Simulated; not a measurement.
# Single-point calculation, with input and output: B₆N₆Cl (part 2 of 3)

The same run, continued: B₆N₆Cl (slab, 13 atoms in the cell); DFT PBEsol, scalar-relativistic, plane waves, PAW, PAW set soft_1, spin-polarised; cutoff 420 eV, 6×7×1 k-mesh, Gaussian smearing of 0.05 eV, collinear spins. The structure derives from a Materials Project entry.

Geometry of the input (Å; fractional positions):
```
5.0086  0.0000  0.0000
0.0000  4.1595  0.0000
0.0000  0.0000  21.1332
B  0.2500  0.7285  0.1893
B  0.7500  0.7285  0.1893
N  0.0000  0.6381  0.2184
N  0.5000  0.6381  0.2184
B  0.0000  0.4570  0.2768
B  0.5000  0.4570  0.2768
N  0.2500  0.3638  0.3028
N  0.7500  0.3638  0.3028
B  0.2500  0.1532  0.3629
B  0.7500  0.1532  0.3629
N  0.0000  0.0646  0.3849
N  0.5000  0.0646  0.3849
Cl 0.1250  0.3146  0.5169
```

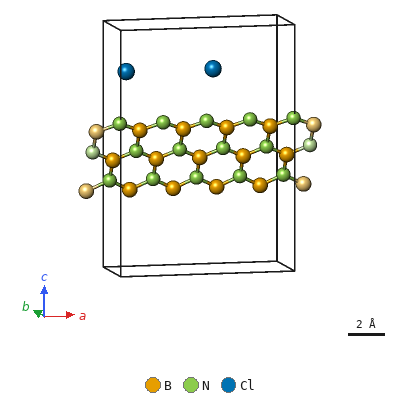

The structure (ball-and-stick view of the 2 × 1 repeat of the cell, with the vacuum cut short, seen slightly off an axis; neighbours outside the cell are drawn fainter). An atom can appear more than once, as a periodic image.

## The program's output, continued
```
SCF iter   1: F=—  HF=-4265.091283 eV  |F-HF|=—  |Δ(HF+E_count)|=         —  Δρ=4.60e-2 (↑4.59e-2 ↓4.60e-2)  dr2=8.33e1  dr2_m=2.05e-2  M=1.000 μB ∫|m|=1.004 μB  β_m=1.00  ethr=3.10e-3  p=-0.000 e·Å  D=-2.24e-7 V/Å  ΔV_dip=0.00 eV  dr2_dipole=1.43e1  V_vac-E_F(+/−)=8.07/8.07 eV  ⟨swp⟩=6.9  Hψ=8908  notcnv=0  defer=70
efield: sawtooth ramp at fractional position 0.8331 (placed from the atoms, in the widest stretch of the axis that holds none; the zero of the levels goes with the place), width 0.0400; the density the first Hamiltonian is built on has a dipole p = -0.000 e·Å; the dipole correction subtracts the counter field D = -2.24e-7 V/Å, which shifts the + side's vacuum level by +0.00 eV against the − side's; the planar-averaged density in the ramp window peaks in size at 2.3e-6 e/Å³
preconditioner: auto → LDOS  [metal: Δε(μ)=0.010 eV  Ē_g=14.160 eV  σ=0.050 eV  W_gap=0.12  n_scr=48 (ndim 8)  ℏωp=12.8 eV  f_vac=0.566  D(μ)=11.03/eV (n_scr^D=78)]
spin=Collinear: LDOS preconditioning applied to the charge; magnetization (m = ρ↑ − ρ↓) channel mixes plain (no charge-response kernel on spin).
SCF iter   2: F=—  HF=-4351.713302 eV  |F-HF|=—  |Δ(HF+E_count)|=    8.66e1  Δρ=8.56e-2 (↑8.56e-2 ↓7.77e-2)  dr2=2.17e3  dr2_m=2.87e-1  M=0.001 μB ∫|m|=0.027 μB  β_m=0.30  ethr=3.10e-3  p=-2.162 e·Å  D=-8.89e-1 V/Å  ΔV_dip=18.78 eV  dr2_dipole=1.67e3  V_vac-E_F(+/−)=14.84/-3.94 eV  ⟨swp⟩=21.2  Hψ=18474  notcnv=0  defer=329  κ⁻¹=1.0e0(r=1)
SCF iter   3: F=—  HF=-4255.618335 eV  |F-HF|=—  |Δ(HF+E_count)|=    9.61e1  Δρ=2.80e-2 (↑2.34e-2 ↓2.80e-2)  dr2=5.05e1  dr2_m=1.27e-1  M=0.006 μB ∫|m|=0.076 μB  β_m=0.30  ethr=3.10e-3  p=-0.009 e·Å  D=-3.81e-3 V/Å  ΔV_dip=0.08 eV  dr2_dipole=2.28e1  V_vac-E_F(+/−)=7.91/8.01 eV  ⟨swp⟩=10.0  Hψ=11668  notcnv=0  defer=341  κ⁻¹=1.9e-3(r=2)
SCF iter   4: F=—  HF=-4250.550037 eV  |F-HF|=—  |Δ(HF+E_count)|=    5.07e0  Δρ=1.61e-2 (↑1.29e-2 ↓1.61e-2)  dr2=9.21e0  dr2_m=4.72e-2  M=0.287 μB ∫|m|=0.352 μB  β_m=0.30  ethr=3.10e-3  p=0.136 e·Å  D=5.59e-2 V/Å  ΔV_dip=-1.18 eV  dr2_dipole=4.62e0  V_vac-E_F(+/−)=8.81/10.07 eV  ⟨swp⟩=4.0  Hψ=3930  notcnv=0  defer=369  κ⁻¹=5.0e-4(r=3)
SCF iter   5: F=—  HF=-4253.088569 eV  |F-HF|=—  |Δ(HF+E_count)|=    2.54e0  Δρ=4.25e-2 (↑3.58e-2 ↓4.25e-2)  dr2=2.15e2  dr2_m=9.88e-2  M=1.000 μB ∫|m|=1.013 μB  β_m=1.00  ethr=3.10e-3  p=0.048 e·Å  D=1.95e-2 V/Å  ΔV_dip=-0.41 eV  dr2_dipole=9.03e1  V_vac-E_F(+/−)=8.84/9.26 eV  ⟨swp⟩=4.1  Hψ=3079  notcnv=0  defer=335  κ⁻¹=1.7e-4(r=4)
SCF iter   6: F=—  HF=-4249.858981 eV  |F-HF|=—  |Δ(HF+E_count)|=    3.23e0  Δρ=1.74e-2 (↑1.01e-2 ↓1.74e-2)  dr2=7.19e0  dr2_m=1.81e-1  M=0.225 μB ∫|m|=0.377 μB  β_m=0.30  ethr=3.10e-3  p=-0.031 e·Å  D=-1.28e-2 V/Å  ΔV_dip=0.27 eV  dr2_dipole=1.44e0  V_vac-E_F(+/−)=8.40/8.19 eV  ⟨swp⟩=5.2  Hψ=4078  notcnv=0  defer=337  κ⁻¹=1.5e-5(r=5)
SCF iter   7: F=—  HF=-4250.948621 eV  |F-HF|=—  |Δ(HF+E_count)|=    1.09e0  Δρ=1.67e-2 (↑1.22e-2 ↓1.67e-2)  dr2=3.17e1  dr2_m=1.75e-1  M=0.591 μB ∫|m|=0.623 μB  β_m=0.30  ethr=3.10e-3  p=-0.267 e·Å  D=-1.10e-1 V/Å  ΔV_dip=2.32 eV  dr2_dipole=1.61e1  V_vac-E_F(+/−)=7.56/5.29 eV  ⟨swp⟩=4.0  Hψ=2756  notcnv=0  defer=339  κ⁻¹=1.2e-5(r=6)
SCF iter   8: F=—  HF=-4249.552023 eV  |F-HF|=—  |Δ(HF+E_count)|=    1.40e0  Δρ=1.20e-2 (↑6.04e-3 ↓1.20e-2)  dr2=5.70e0  dr2_m=5.37e-2  M=0.425 μB ∫|m|=0.576 μB  β_m=0.30  ethr=3.10e-3  p=-0.185 e·Å  D=-7.62e-2 V/Å  ΔV_dip=1.61 eV  dr2_dipole=1.33e0  V_vac-E_F(+/−)=8.01/6.41 eV  ⟨swp⟩=3.2  Hψ=2356  notcnv=0  defer=361  κ⁻¹=3.8e-6(r=7)
SCF iter   9: F=—  HF=-4249.289730 eV  |F-HF|=—  |Δ(HF+E_count)|=   2.62e-1  Δρ=5.80e-3 (↑3.64e-3 ↓5.80e-3)  dr2=8.45e-1  dr2_m=1.88e-2  M=0.754 μB ∫|m|=1.003 μB  β_m=1.00  ethr=3.10e-3  p=-0.247 e·Å  D=-1.01e-1 V/Å  ΔV_dip=2.14 eV  dr2_dipole=6.47e-3  V_vac-E_F(+/−)=8.02/5.86 eV  ⟨swp⟩=3.7  Hψ=2522  notcnv=0  defer=302  κ⁻¹=2.0e-6(r=8)
SCF iter  10: F=—  HF=-4249.333381 eV  |F-HF|=—  |Δ(HF+E_count)|=   4.37e-2  Δρ=7.55e-3 (↑3.43e-3 ↓7.55e-3)  dr2=1.15e0  dr2_m=5.11e-2  M=1.003 μB ∫|m|=1.718 μB  β_m=1.00  ethr=1.54e-3  p=-0.246 e·Å  D=-1.01e-1 V/Å  ΔV_dip=2.13 eV  dr2_dipole=1.87e-1  V_vac-E_F(+/−)=7.99/5.85 eV  ⟨swp⟩=1.1  Hψ=1580  notcnv=0  defer=300  κ⁻¹=3.2e-6(r=8)
SCF iter  11: F=—  HF=-4249.414532 eV  |F-HF|=—  |Δ(HF+E_count)|=   8.12e-2  Δρ=5.89e-3 (↑5.44e-3 ↓5.89e-3)  dr2=1.92e-1  dr2_m=8.06e-2  M=0.964 μB ∫|m|=2.673 μB  β_m=1.00  ethr=1.54e-3  p=-0.262 e·Å  D=-1.08e-1 V/Å  ΔV_dip=2.28 eV  dr2_dipole=5.59e-5  V_vac-E_F(+/−)=7.91/5.62 eV  ⟨swp⟩=1.9  Hψ=1600  notcnv=0  defer=301  κ⁻¹=8.1e-6(r=8)
SCF iter  12: F=—  HF=-4249.648073 eV  |F-HF|=—  |Δ(HF+E_count)|=   2.34e-1  Δρ=7.75e-3 (↑6.16e-3 ↓7.75e-3)  dr2=2.31e-1  dr2_m=1.30e-1  M=0.973 μB ∫|m|=3.687 μB  β_m=1.00  ethr=3.48e-4  p=-0.284 e·Å  D=-1.17e-1 V/Å  ΔV_dip=2.47 eV  dr2_dipole=1.01e-2  V_vac-E_F(+/−)=7.88/5.40 eV  ⟨swp⟩=4.0  Hψ=2638  notcnv=0  defer=301  κ⁻¹=7.4e-6(r=8)
SCF iter  13: F=—  HF=-4249.941193 eV  |F-HF|=—  |Δ(HF+E_count)|=   2.93e-1  Δρ=1.20e-2 (↑4.86e-3 ↓1.20e-2)  dr2=2.52e0  dr2_m=1.46e-1  M=1.000 μB ∫|m|=4.721 μB  β_m=1.00  ethr=3.48e-4  p=-0.286 e·Å  D=-1.18e-1 V/Å  ΔV_dip=2.48 eV  dr2_dipole=9.52e-1  V_vac-E_F(+/−)=7.89/5.39 eV  ⟨swp⟩=3.4  Hψ=2943  notcnv=0  defer=315  κ⁻¹=1.5e-5(r=8)
SCF iter  14: F=—  HF=-4250.100258 eV  |F-HF|=—  |Δ(HF+E_count)|=   1.59e-1  Δρ=1.23e-2 (↑5.95e-3 ↓1.23e-2)  dr2=2.57e0  dr2_m=1.19e-1  M=1.000 μB ∫|m|=4.880 μB  β_m=0.30  ethr=3.48e-4  p=-0.292 e·Å  D=-1.20e-1 V/Å  ΔV_dip=2.54 eV  dr2_dipole=3.30e-1  V_vac-E_F(+/−)=7.72/5.17 eV  ⟨swp⟩=3.6  Hψ=2807  notcnv=0  defer=334  κ⁻¹=6.8e-5(r=8)
SCF iter  15: F=—  HF=-4250.196163 eV  |F-HF|=—  |Δ(HF+E_count)|=   9.59e-2  Δρ=1.04e-2 (↑5.40e-3 ↓1.04e-2)  dr2=2.85e0  dr2_m=5.11e-2  M=1.000 μB ∫|m|=4.945 μB  β_m=1.20  ethr=3.48e-4  p=-0.293 e·Å  D=-1.20e-1 V/Å  ΔV_dip=2.54 eV  dr2_dipole=7.79e-1  V_vac-E_F(+/−)=7.77/5.22 eV  ⟨swp⟩=2.6  Hψ=2354  notcnv=0  defer=351
Mixer restart at iter 15: flushing history
spin-set hold released at iteration 15 (site moments' squared step at or under half its running peak, from the soft ceiling on): the magnetisation degrees of freedom join the quasi-Newton model from the next iteration; the mixer history was flushed
SCF iter  16: F=—  HF=-4249.767790 eV  |F-HF|=—  |Δ(HF+E_count)|=   4.28e-1  Δρ=5.85e-3 (↑5.85e-3 ↓5.11e-3)  dr2=9.19e-1  dr2_m=1.12e-2  M=1.000 μB ∫|m|=4.877 μB  β_m=0.40  ethr=3.48e-4  p=-0.223 e·Å  D=-9.17e-2 V/Å  ΔV_dip=1.94 eV  dr2_dipole=8.37e-2  V_vac-E_F(+/−)=7.75/5.81 eV  ⟨swp⟩=5.4  Hψ=3447  notcnv=0  defer=352
density mixer auto → msr1: a metal under ldos (density of states about μ 0.99 of a free-electron gas's, 48 screened modes)
SCF iter  17: F=—  HF=-4249.694499 eV  |F-HF|=—  |Δ(HF+E_count)|=   7.33e-2  Δρ=1.16e-2 (↑4.71e-3 ↓1.16e-2)  dr2=3.44e0  dr2_m=2.40e-1  M=1.000 μB ∫|m|=3.796 μB  β_m=0.69  ethr=3.48e-4  p=-0.226 e·Å  D=-9.29e-2 V/Å  ΔV_dip=1.96 eV  dr2_dipole=1.84e0  V_vac-E_F(+/−)=7.71/5.75 eV  ⟨swp⟩=5.3  Hψ=3680  notcnv=0  defer=333  recentre
SCF iter  18: F=—  HF=-4250.021962 eV  |F-HF|=—  |Δ(HF+E_count)|=   3.27e-1  Δρ=7.41e-3 (↑1.33e-3 ↓7.41e-3)  dr2=2.06e0  dr2_m=5.07e-2  M=1.000 μB ∫|m|=4.930 μB  β_m=0.58  ethr=3.48e-4  p=-0.347 e·Å  D=-1.42e-1 V/Å  ΔV_dip=3.01 eV  dr2_dipole=9.69e-1  V_vac-E_F(+/−)=7.97/4.96 eV  ⟨swp⟩=5.8  Hψ=3803  notcnv=0  defer=336
SCF iter  19: F=—  HF=-4250.011399 eV  |F-HF|=—  |Δ(HF+E_count)|=   1.06e-2  Δρ=6.53e-3 (↑9.35e-4 ↓6.53e-3)  dr2=1.78e0  dr2_m=3.96e-2  M=1.000 μB ∫|m|=4.907 μB  β_m=0.61  ethr=3.48e-4  p=-0.362 e·Å  D=-1.49e-1 V/Å  ΔV_dip=3.14 eV  dr2_dipole=8.51e-1  V_vac-E_F(+/−)=8.00/4.86 eV  ⟨swp⟩=1.8  Hψ=2166  notcnv=0  defer=334
SCF iter  20: F=—  HF=-4249.946667 eV  |F-HF|=—  |Δ(HF+E_count)|=   6.47e-2  Δρ=4.49e-3 (↑5.75e-4 ↓4.49e-3)  dr2=7.39e-1  dr2_m=1.98e-2  M=1.000 μB ∫|m|=4.777 μB  β_m=0.64  ethr=3.48e-4  p=-0.355 e·Å  D=-1.46e-1 V/Å  ΔV_dip=3.08 eV  dr2_dipole=3.31e-1  V_vac-E_F(+/−)=8.04/4.96 eV  ⟨swp⟩=2.8  Hψ=1687  notcnv=0  defer=337
SCF iter  21: F=—  HF=-4249.926945 eV  |F-HF|=—  |Δ(HF+E_count)|=   1.97e-2  Δρ=2.12e-3 (↑5.85e-4 ↓2.12e-3)  dr2=1.45e-1  dr2_m=4.68e-3  M=1.000 μB ∫|m|=4.287 μB  β_m=0.68  ethr=3.48e-4  p=-0.335 e·Å  D=-1.38e-1 V/Å  ΔV_dip=2.91 eV  dr2_dipole=7.11e-2  V_vac-E_F(+/−)=8.02/5.11 eV  ⟨swp⟩=2.9  Hψ=2008  notcnv=0  defer=336
SCF iter  22: F=—  HF=-4249.925674 eV  |F-HF|=—  |Δ(HF+E_count)|=   1.27e-3  Δρ=4.54e-4 (↑4.54e-4 ↓3.93e-4)  dr2=2.61e-3  dr2_m=3.45e-4  M=1.000 μB ∫|m|=4.424 μB  β_m=0.69  ethr=2.64e-4  p=-0.339 e·Å  D=-1.39e-1 V/Å  ΔV_dip=2.95 eV  dr2_dipole=5.67e-5  V_vac-E_F(+/−)=8.06/5.11 eV  ⟨swp⟩=2.1  Hψ=2027  notcnv=0  defer=335
SCF iter  23: F=—  HF=-4249.926596 eV  |F-HF|=—  |Δ(HF+E_count)|=   9.23e-4  Δρ=7.59e-4 (↑2.30e-4 ↓7.59e-4)  dr2=8.33e-3  dr2_m=8.56e-4  M=1.000 μB ∫|m|=4.437 μB  β_m=0.69  ethr=4.74e-6  p=-0.341 e·Å  D=-1.40e-1 V/Å  ΔV_dip=2.97 eV  dr2_dipole=2.93e-3  V_vac-E_F(+/−)=8.07/5.10 eV  ⟨swp⟩=2.1  Hψ=2481  notcnv=0  defer=336
SCF iter  24: F=—  HF=-4249.927080 eV  |F-HF|=—  |Δ(HF+E_count)|=   4.84e-4  Δρ=7.50e-4 (↑9.67e-5 ↓7.50e-4)  dr2=1.14e-2  dr2_m=6.03e-4  M=1.000 μB ∫|m|=4.366 μB  β_m=0.84  ethr=4.74e-6  p=-0.340 e·Å  D=-1.40e-1 V/Å  ΔV_dip=2.95 eV  dr2_dipole=2.68e-3  V_vac-E_F(+/−)=8.06/5.11 eV  ⟨swp⟩=1.8  Hψ=1531  notcnv=0  defer=338
SCF iter  25: F=—  HF=-4249.926916 eV  |F-HF|=—  |Δ(HF+E_count)|=   1.64e-4  Δρ=2.77e-4 (↑9.68e-5 ↓2.77e-4)  dr2=1.25e-3  dr2_m=5.67e-5  M=1.000 μB ∫|m|=4.414 μB  β_m=0.70  ethr=4.74e-6  p=-0.341 e·Å  D=-1.40e-1 V/Å  ΔV_dip=2.96 eV  dr2_dipole=3.24e-4  V_vac-E_F(+/−)=8.06/5.10 eV  ⟨swp⟩=1.6  Hψ=1515  notcnv=0  defer=336
SCF iter  26: F=—  HF=-4249.926889 eV  |F-HF|=—  |Δ(HF+E_count)|=   2.71e-5  Δρ=2.36e-4 (↑6.62e-5 ↓2.36e-4)  dr2=1.38e-3  dr2_m=5.45e-5  M=1.000 μB ∫|m|=4.423 μB  β_m=0.85  ethr=2.27e-6  p=-0.341 e·Å  D=-1.40e-1 V/Å  ΔV_dip=2.96 eV  dr2_dipole=6.10e-4  V_vac-E_F(+/−)=8.06/5.10 eV  ⟨swp⟩=1.1  Hψ=1473  notcnv=0  defer=334
SCF iter  27: F=—  HF=-4249.926855 eV  |F-HF|=—  |Δ(HF+E_count)|=   3.34e-5  Δρ=8.79e-5 (↑5.55e-5 ↓8.79e-5)  dr2=1.37e-4  dr2_m=6.19e-6  M=1.000 μB ∫|m|=4.410 μB  β_m=0.88  ethr=2.27e-6  p=-0.340 e·Å  D=-1.40e-1 V/Å  ΔV_dip=2.95 eV  dr2_dipole=2.16e-7  V_vac-E_F(+/−)=8.06/5.11 eV  ⟨swp⟩=1.0  Hψ=1470  notcnv=0  defer=334
SCF iter  28: F=—  HF=-4249.926865 eV  |F-HF|=—  |Δ(HF+E_count)|=   1.01e-5  Δρ=3.84e-5 (↑3.84e-5 ↓3.35e-5)  dr2=2.58e-5  dr2_m=1.77e-6  M=1.000 μB ∫|m|=4.410 μB  β_m=0.94  ethr=2.49e-7  p=-0.340 e·Å  D=-1.40e-1 V/Å  ΔV_dip=2.95 eV  dr2_dipole=7.05e-6  V_vac-E_F(+/−)=8.06/5.11 eV  ⟨swp⟩=1.0  Hψ=1470  notcnv=0  defer=334
SCF iter  29: F=—  HF=-4249.927069 eV  |F-HF|=—  |Δ(HF+E_count)|=   2.04e-4  Δρ=1.89e-5 (↑1.15e-5 ↓1.89e-5)  dr2=1.45e-6  dr2_m=6.94e-7  M=1.000 μB ∫|m|=4.408 μB  β_m=0.97  ethr=4.69e-8  p=-0.340 e·Å  D=-1.40e-1 V/Å  ΔV_dip=2.95 eV  dr2_dipole=8.22e-8  V_vac-E_F(+/−)=8.06/5.11 eV  ⟨swp⟩=2.1  Hψ=2273  notcnv=0  defer=334
SCF iter  30: F=—  HF=-4249.927071 eV  |F-HF|=—  |Δ(HF+E_count)|=   1.73e-6  Δρ=1.65e-5 (↑6.21e-6 ↓1.65e-5)  dr2=2.13e-6  dr2_m=2.49e-7  M=1.000 μB ∫|m|=4.408 μB  β_m=0.97  ethr=2.63e-9  p=-0.340 e·Å  D=-1.40e-1 V/Å  ΔV_dip=2.95 eV  dr2_dipole=1.48e-8  V_vac-E_F(+/−)=8.06/5.11 eV  ⟨swp⟩=2.0  Hψ=2676  notcnv=0  defer=334
SCF iter  31: F=—  HF=-4249.927071 eV  |F-HF|=—  |Δ(HF+E_count)|=   8.91e-8  Δρ=5.56e-6 (↑3.01e-6 ↓5.56e-6)  dr2=3.85e-7  dr2_m=2.06e-8  M=1.000 μB ∫|m|=4.408 μB  β_m=0.96  ethr=2.63e-9  p=-0.340 e·Å  D=-1.40e-1 V/Å  ΔV_dip=2.95 eV  dr2_dipole=7.10e-8  V_vac-E_F(+/−)=8.06/5.11 eV  ⟨swp⟩=2.0  Hψ=2410  notcnv=0  defer=334
SCF iter  32: F=—  HF=-4249.927071 eV  |F-HF|=—  |Δ(HF+E_count)|=   2.12e-7  Δρ=5.40e-6 (↑2.15e-6 ↓5.40e-6)  dr2=8.92e-7  dr2_m=1.99e-8  M=1.000 μB ∫|m|=4.408 μB  β_m=0.90  ethr=7.00e-10  p=-0.340 e·Å  D=-1.40e-1 V/Å  ΔV_dip=2.95 eV  dr2_dipole=3.05e-7  V_vac-E_F(+/−)=8.06/5.11 eV  ⟨swp⟩=2.0  Hψ=2434  notcnv=0  defer=334  recentre
SCF iter  33: F=-4249.927071 eV  HF=-4249.927071 eV  |F-HF|=3.22e-8  |Δ(HF+E_count)|=   4.44e-8  Δρ=1.43e-6 (↑9.81e-7 ↓1.43e-6)  dr2=1.48e-8  dr2_m=2.68e-9  M=1.000 μB ∫|m|=4.408 μB  ethr=1.82e-10  p=-0.340 e·Å  D=-1.40e-1 V/Å  ΔV_dip=2.95 eV  dr2_dipole=5.55e-11  V_vac-E_F(+/−)=8.06/5.11 eV  ⟨swp⟩=19.8  Hψ=13510  notcnv=0
SCF 1 converged in 33 iterations: F = -4249.927071 eV  dr2 = 1.48e-8
  greatest PAW one-centre occupation: 0.918 electrons in one spin orbital (limit 2), on the Cl atom at site 12 (counted from 0), in its partial waves of l = 0
SCF converged after 33 iterations
Magnetization: 1.0000 μB (28.0000 up, 27.0000 down)
Absolute magnetization: 4.4094 μB (∫|ρ↑−ρ↓|, with the PAW one-centre terms)
Spin contamination: 1.5969 ħ² per cell (⟨S²⟩ above its minimum at these occupations)
Per-site moments (μB) at R_I (Å): [(-0.16183650080755035, 0.5962189859365256), (-0.16131427332026557, 0.5962189859365256), (-0.025243447025819866, 0.5961615074281482), (-0.027365013892041497, 0.5961615074281482), (-0.012139900703562507, 0.5862247458816909), (-0.013883889069302132, 0.5862247458816909), (0.06434744998542766, 0.5862247458816909), (0.06574759468165513, 0.5862247458816909), (-0.004471020980737153, 0.5715056450196941), (-0.004291675308941023, 0.5715056450196941), (0.38196206560295226, 0.5715056450196941), (0.3866458601679863, 0.5715056450196941), (0.8329954785957343, 1.255073084997833)]
Free energy (F): -4249.927071 eV
Harris-Foulkes:  -4249.927071 eV  (|F-HF|=3.22e-8)
Internal energy: -4249.917240 eV  (E = F + TS)
E sigma→0 (E₀):  -4249.922156 eV
Entropy (-TS):   -0.009831 eV (-0.756 meV/atom)
Fermi energy:    -3.228775 eV
Dipole field:    D = -0.139712 V/Å  (p = -0.339934 e·Å, saw-weighted, corrected)
Work function:   Φ+ = 8.0631 eV   Φ− = 5.1106 eV
Levels:          The Fermi level and band energies are counted from a zero that moves with the ramp; work functions are not
```

Time and hardware: a run of the PBEsol single point behind this (13 atoms in its input) took 6.8 min (wall time) on one thread of Arm Neoverse N1, with a peak memory of 0.9 GiB. The command was `dft run input.yaml --threads 1 --pin off --max-ram 3072MiB --backend cpu --events-out ev --progress --plain --runs-dir out`. The host was shared, so the time is rough. The program was a development build.
